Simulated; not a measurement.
System: Al₃Ni₂, space group P-3m1 (No. 164).

The given structure:
```
CELL_PARAMETERS angstrom
4.00314 0.00000 0.00000
-2.00157 3.46682 0.00000
0.00000 0.00000 4.85946
ATOMIC_POSITIONS crystal
Al 0.00000 0.00000 0.00000
Al 0.33333 0.66667 0.64778
Al 0.66667 0.33333 0.35222
Ni 0.33333 0.66667 0.14557
Ni 0.66667 0.33333 0.85443
```

Input of one of the runs behind the figure:
```
crystal:
  lattice:
    - [4.0031396448, 0.0, 0.0]
    - [-2.0015698224, 3.4668206273, 0.0]
    - [0.0, 0.0, 4.8594646139]
  atoms:
    - { symbol: Al, position: [0.0, 0.0, 0.0] }
    - { symbol: Al, position: [0.3333333333, 0.6666666667, 0.6477829058] }
    - { symbol: Al, position: [0.6666666667, 0.3333333333, 0.3522170942] }
    - { symbol: Ni, position: [0.3333333333, 0.6666666667, 0.1455709069] }
    - { symbol: Ni, position: [0.6666666667, 0.3333333333, 0.8544290931] }
basis:
  ecutwfc: 420
kpoints:
  mp_grid: { grid: [12, 12, 8] }
hamiltonian:
  xc: pbesol
scf:
  occupations: { method: gaussian, width: 0.1 }
output:
  forces: true
  stress: true
  eigenvalues: true
```

Run as:
```bash
dft run input.yaml --threads 1 --pin off --max-ram 2560MiB --backend cpu --events-out ev --progress --plain --runs-dir out
```

Method: energy, stress and cell of a relaxed crystal along a series of strains, atoms and what the cell freedom names relaxed within the symmetry; plane waves with PAW datasets, Γ-centred k mesh; energies extrapolated to zero smearing. Level: PBEsol, no spin polarisation.

- wave cutoff: 420 eV
- k mesh: 12×12×8
- occupations: Gaussian
- smearing width: 0.1 eV
- strain kind: biaxial in the ab plane
- cell freedom: length and tilt of c free

Predict the energy change, volume change and c/a against strain. The strain takes the values −3, −2, −1, 0, 1, 2, 3 %.

The energy rises on both sides of the starting structure, which is therefore the lowest of these points. The energy change is 26.55 meV/atom at strain −3 % and 23.48 meV/atom at 3 %; the lowest computed point is at strain 0 % (0.00 meV/atom), in a single well. The volume change rises from −4.48 % at strain −3 % to 5.00 % at 3 %. The c/a falls from 1.2704 at strain −3 % to 1.1665 at 3 %. The solid is metallic at every point.

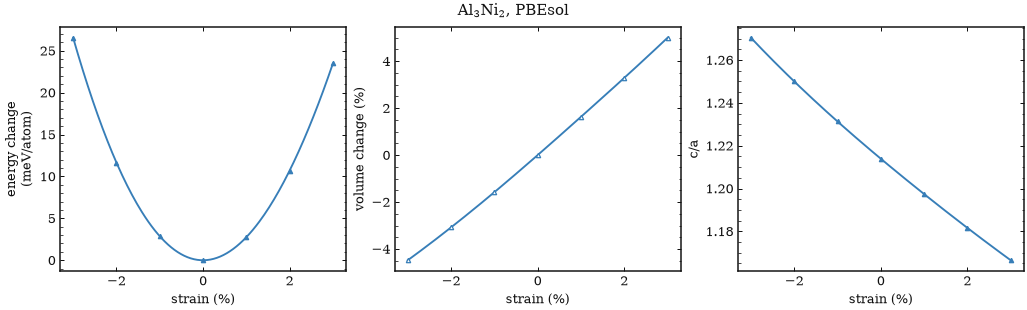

Keep in mind: no spin polarisation, a magnetic state may lie lower.

Wall times with 5 atoms in the input: PBEsol single point, 11 s on one thread of Intel Xeon Platinum 8259CL (Skylake/Cascade Lake); PBEsol cell relaxation (6 runs), 26 to 33 s each on one thread of Intel Xeon 6975P-C (Granite Rapids). This isn't a like-for-like benchmark. The hosts were shared, and the program was a development build.
